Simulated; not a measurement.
**HfB: density, localisation and related maps**

```
CELL_PARAMETERS angstrom
2.29845 0.00000 -2.29845
-2.29845 2.29845 0.00000
4.66620 4.66620 4.66620
ATOMIC_POSITIONS crystal
Hf 0.33333 0.66667 0.16667
Hf 0.00000 0.00000 0.50000
Hf 0.66667 0.33333 0.83333
B 0.00000 0.00000 0.00000
B 0.66667 0.33333 0.33333
B 0.33333 0.66667 0.66667
```

Space group R-3m; changed on purpose from its base cell (equal xy, yz and zx shear strains of +1 %, PAW files); computed pressure about 18 GPa in this cell; computed without spin polarisation.

Level of theory: DFT, LDA, PAW with the program's default frozen-core files, scalar-relativistic.

Core electrons are frozen (PAW), and the valence fields are smoothed inside the atomic spheres.

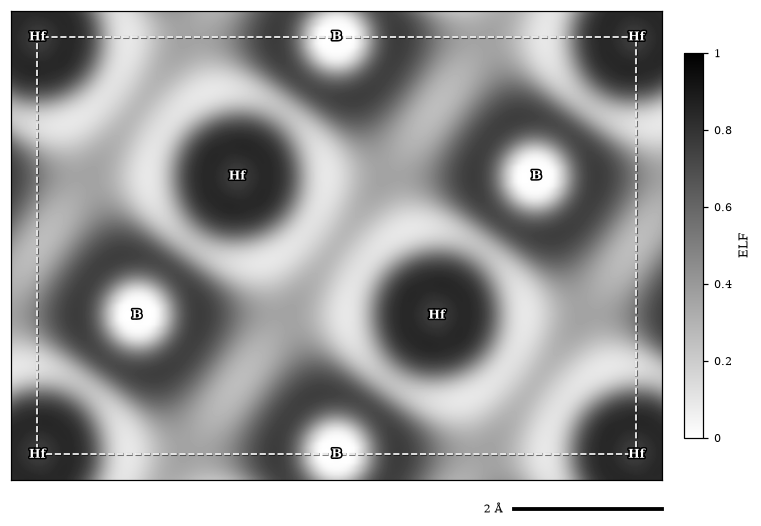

Figure 1. Electron localisation function on the (110) plane of the conventional cell.

Q: Read the bonding off the picture.

A:
- The plane passes through Hf and B nuclei.
- Hf–B (2.31 Å): the ELF peaks at about 0.70 in the valence shell of B, 0.8 Å from its nucleus, and is about 0.25 at the midpoint.
- The features right at Hf lie inside the PAW spheres, where the map follows smoothed inner orbitals and isn't to be read closely.

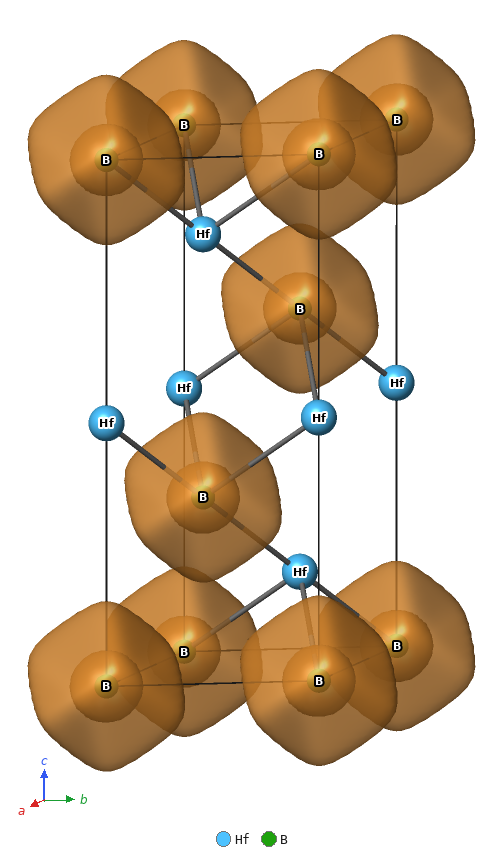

Figure 2. Isosurface of the ELF at 0.55 (orange), seen slightly off an axis. Only the valence region is drawn (cores and ρ < 0.01 e/Å³ removed). Sticks mark near contacts.

Q: Describe the localisation domains.

A: At this value the surface marks out three regions wrapped around B (the valence shell of each), counted in one cell of 6 atoms. Any copies at cell faces, edges or corners count once.

Q: Metal or insulator at this level of theory?

A: It has no gap at the Fermi level in this calculation.

Time and hardware: the run behind this (2 atoms in its input) needed 13 s (wall time) on one thread of Arm Neoverse V1, with a peak memory of 0.47 GiB. Command: `dft run input.yaml --threads 1 --pin off --max-ram 3072MiB --backend cpu --events-out ev --progress --plain --runs-dir out`. The host was shared with other jobs. The program was a development build.
